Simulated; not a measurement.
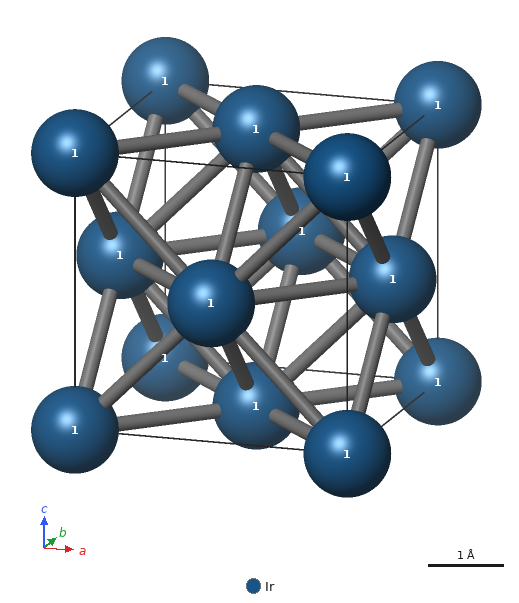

This is a symmetric starting cell of Ir. A ball-and-stick model of the conventional cell (4 times the calculation's cell), seen slightly off an axis. Lengths and directions refer to the drawn axes.

All numbers below come from DFT PBE, scalar-relativistic, plane waves, PAW. Settings: plane-wave cutoff 420 eV; k-point mesh 18 × 18 × 18; occupations gaussian; smearing width 0.1 eV; no spin polarisation.

The variant: All lengths are scaled by +1.7 % (volume +5.2 %), the atoms keeping their fractional coordinates. No relaxation follows. The starting cell wasn't computed here and needn't be at equilibrium, so the pressure needn't be due to the change alone.

Input file:
```yaml
crystal:
  lattice:
    - [0.0, 1.952603658, 1.952603658]
    - [1.952603658, 0.0, 1.952603658]
    - [1.952603658, 1.952603658, 0.0]
  atoms:
    - { symbol: Ir, position: [0.0, 0.0, 0.0] }
basis:
  ecutwfc: 420
kpoints:
  mp_grid: { grid: [18, 18, 18] }
hamiltonian:
  xc: pbe
scf:
  occupations: { method: gaussian, width: 0.1 }
output:
  forces: true
  stress: true
  eigenvalues: true
```

Launched with:
```bash
dft run input.yaml --threads 1 --pin off --max-ram 1331MiB --backend cpu --events-out ev --progress --plain --runs-dir out
```

What is the effect?

Answer. The pressure is −8.7 GPa (not all of it need come from the change, since the unchanged cell can be under pressure at this level too). All forces vanish by symmetry. Near-neighbour distances before and after: Ir–Ir 2.715 → 2.761 Å. The space group stays Fm-3m (No. 225).

Drawn alike, the variant:

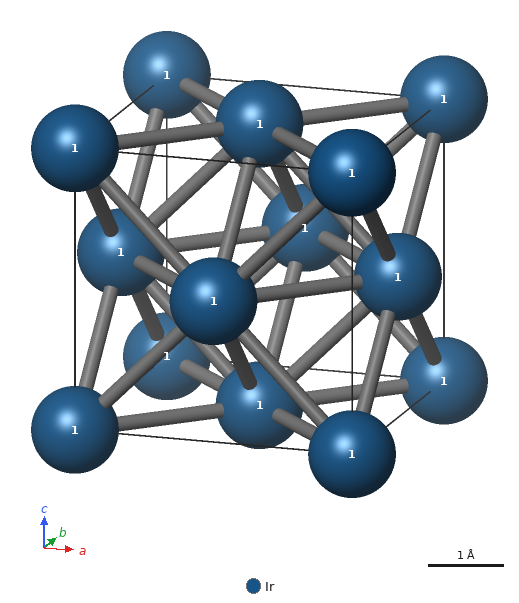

Timing: the PBE single point behind this took 1 s (wall time) on one thread (processor not recorded). The program was a development build.
